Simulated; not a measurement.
# Calculations on TiGe$_{2}$

**1. Relaxation**

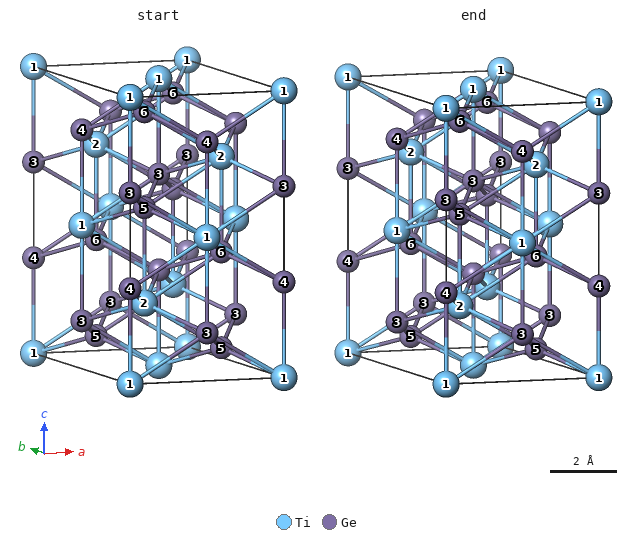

The structure of a crystal of TiGe2 (set up in Fddd) before (left) and after (right) a relaxation, at one scale.

Style: ball-and-stick. Shown: the conventional cell (4 times the calculation's cell), slightly off an axis. Lengths and directions refer to the drawn axes.

Method: DFT PBEsol, scalar-relativistic, plane waves, PAW. Set-up: plane-wave cutoff 420 eV; k-point mesh 10 × 10 × 10; occupations gaussian; smearing width 0.1 eV; no spin polarisation; cell and atoms relaxed; force threshold 0.005 eV/Å; at most 80 steps.

> Summarise the run.

The largest moves relative to the cell, 0.011 Å, are those of Ge3, Ge4, Ge5 and Ge6. Ge6 goes along +c. Ti stays in place. The drawn cell changes as follows: a 5.030 → 4.992 Å (−0.7 %), b 8.594 → 8.733 Å (+1.6 %), c 8.864 → 8.526 Å (−3.8 %); the volume changes by −3.0 %. Near-neighbour distances that change, for instance: Ti1–Ge3 2.952 → 2.828 Å, Ti1–Ge3 (another image) 2.918 → 2.879 Å, Ge3–Ge5 2.598 → 2.621 Å, Ti1–Ge5 2.596 → 2.609 Å. The space group stays Fddd (No. 70). Over 5 accepted moves (6 points after the start) the energy falls by 21.0 meV per atom. The largest force component goes from 0.12 to 0.00027 eV/Å. Pressure: −2.12 GPa at the start and 0.00 GPa at the end. At 1 point the geometry stayed and the basis and grid were re-selected for the new cell (energy shift of 0.1 meV per atom at most each time).

**2. Relaxation**

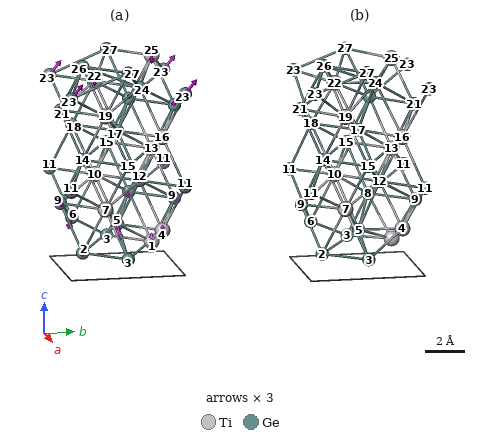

The structure of a slab of composition TiGe$_{2}$ (cut from the Fddd phase) before (left) and after (right) a relaxation, at one scale. The purple arrows give the displacements, 3 times their true length.

Style: ball-and-stick. Shown: the cell of the calculation, outlined in the plane, without the vacuum (origin shifted), slightly off an axis.

Case: (1 0 0) slab, atoms relaxed. The slab is the (1 0 0) face of TiGe2.

All numbers below come from an electronic-structure code, DFT PBEsol, scalar-relativistic, plane waves, PAW.

Input file:
```yaml
crystal:
  lattice:
    - [6.1022230944, 0.0, 0.0]
    - [-0.1460800706, 6.1004743509, 0.0]
    - [0.0, 0.0, 24.9847904785]
  atoms:
    - { symbol: Ti, position: [0.5, 0.5, 0.3001826254] }
    - { symbol: Ge, position: [0.8316732296, 0.8316732296, 0.3001826254] }
    - { symbol: Ge, position: [0.1683267704, 0.1683267704, 0.3001826254] }
    - { symbol: Ti, position: [0.0, 0.5, 0.350136969] }
    - { symbol: Ge, position: [0.6683267704, 0.1683267704, 0.350136969] }
    - { symbol: Ge, position: [0.3316732296, 0.8316732296, 0.350136969] }
    - { symbol: Ti, position: [0.0, 0.0, 0.4000913127] }
    - { symbol: Ge, position: [0.3316732296, 0.3316732296, 0.4000913127] }
    - { symbol: Ge, position: [0.6683267704, 0.6683267704, 0.4000913127] }
    - { symbol: Ti, position: [0.5, 0.0, 0.4500456563] }
    - { symbol: Ge, position: [0.1683267704, 0.6683267704, 0.4500456563] }
    - { symbol: Ge, position: [0.8316732296, 0.3316732296, 0.4500456563] }
    - { symbol: Ti, position: [0.5, 0.5, 0.5] }
    - { symbol: Ge, position: [0.8316732296, 0.8316732296, 0.5] }
    - { symbol: Ge, position: [0.1683267704, 0.1683267704, 0.5] }
    - { symbol: Ti, position: [0.0, 0.5, 0.5499543437] }
    - { symbol: Ge, position: [0.6683267704, 0.1683267704, 0.5499543437] }
    - { symbol: Ge, position: [0.3316732296, 0.8316732296, 0.5499543437] }
    - { symbol: Ti, position: [0.0, 0.0, 0.5999086873] }
    - { symbol: Ge, position: [0.3316732296, 0.3316732296, 0.5999086873] }
    - { symbol: Ge, position: [0.6683267704, 0.6683267704, 0.5999086873] }
    - { symbol: Ti, position: [0.5, 0.0, 0.649863031] }
    - { symbol: Ge, position: [0.1683267704, 0.6683267704, 0.649863031] }
    - { symbol: Ge, position: [0.8316732296, 0.3316732296, 0.649863031] }
    - { symbol: Ti, position: [0.5, 0.5, 0.6998173746] }
    - { symbol: Ge, position: [0.8316732296, 0.8316732296, 0.6998173746] }
    - { symbol: Ge, position: [0.1683267704, 0.1683267704, 0.6998173746] }
basis:
  ecutwfc: 420
kpoints:
  mp_grid: { grid: [6, 6, 1] }
hamiltonian:
  xc: pbesol
scf:
  occupations: { method: gaussian, width: 0.1 }
output:
  forces: true
  eigenvalues: true
  write_density: true
  write_potential: true
  elf: true
  volumetric_format: npy
relax:
  adjacent_minimum: "off"
  f_tol: 0.02
  max_steps: 60
efield:
  axis: 3
  dipole_correction: true
  ramp_width: 0.04
```

Launched with:
```bash
dft run input.yaml --threads 4 --pin off --max-ram 10240MiB --backend cpu --events-out ev --progress --plain --runs-dir out
```

> Describe what moved and what it gained.

After 4 accepted moves (5 points after the start) the energy has fallen by 0.788 eV per cell of the calculation. The largest force component goes from 1.3 to 0.017 eV/Å. 1 step only repeated the SCF at the same geometry. The largest moves, 0.33 Å, are those of Ge5, Ge6, Ge23 and Ge24. Ge5 goes at 39° to the normal (−c side). Largest moves by element: Ge 0.33 Å, Ti 0.16 Å. The cell doesn't change. Some distances before and after: Ge23–Ge27 3.297 → 2.940 Å, Ge5–Ti10 2.879 → 3.181 Å, Ge20–Ti25 2.879 → 2.682 Å, Ge20–Ge23 2.621 → 2.811 Å. Bond angles that change, for instance: Ge23–Ti25–Ge24 122.8° → 141.6°, Ge20–Ti25–Ge23 56.8° → 65.3°, Ge20–Ti25–Ge24 73.6° → 82.2°. The run took 14 min on 4 threads of AMD EPYC 7R43 64-Core Processor (Zen 3), on a shared host, peak memory 5.5 GiB.

**3. A change**

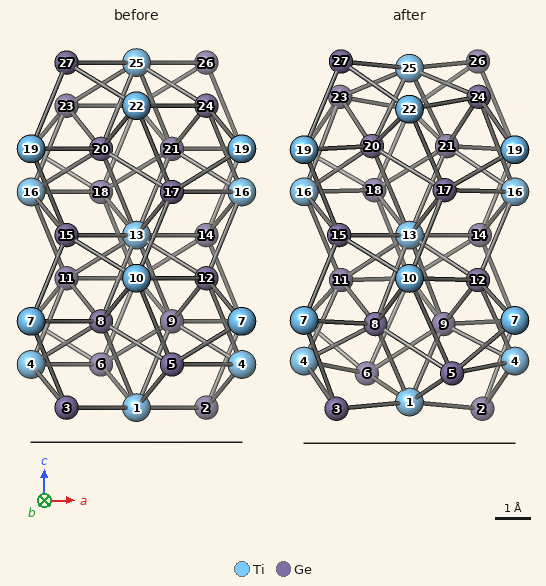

Left: a (1 0 0) slab of TiGe$_{2}$ as cut from the relaxed bulk. Right: the same structure after one change, at the same scale. Style: ball-and-stick. Shown: the cell of the calculation, outlined in the plane, without the vacuum, along the b axis.

Theory: DFT PBEsol, scalar-relativistic, plane waves, PAW. (plane-wave cutoff 420 eV; occupations gaussian; smearing width 0.1 eV; no spin polarisation) The k-mesh is chosen for each cell (6×6×14, 6×6×1).

The atoms of the slab are relaxed at the bulk's in-plane cell.

> How do the computed properties respond?

The surface energy (mean of the two faces) falls from 1.95 to 1.78 J/m². The top spacing, between the TiGe2 and TiGe2 planes, goes from 1.25 to 1.08 Å (−13.6 %), the bottom one (TiGe2 to TiGe2) from 1.25 to 1.08 Å (−13.6 %). The top plane rumples by 0.19 Å. The cell stays as it was. The largest moves relative to the layer's centre, 0.33 Å, are those of Ge5, Ge6, Ge23 and Ge24. Ge6 goes at 39° to the normal (−c side). By element the largest moves are Ge 0.33 Å, Ti 0.16 Å. Some distances before and after: Ge–Ti 2.879 → 2.682 to 3.181 Å, Ge–Ge 2.621 → 2.524 to 2.811 Å, Ge–Ti 2.828 → 2.697 to 2.869 Å, Ge–Ti 2.609 → 2.520 to 2.616 Å.
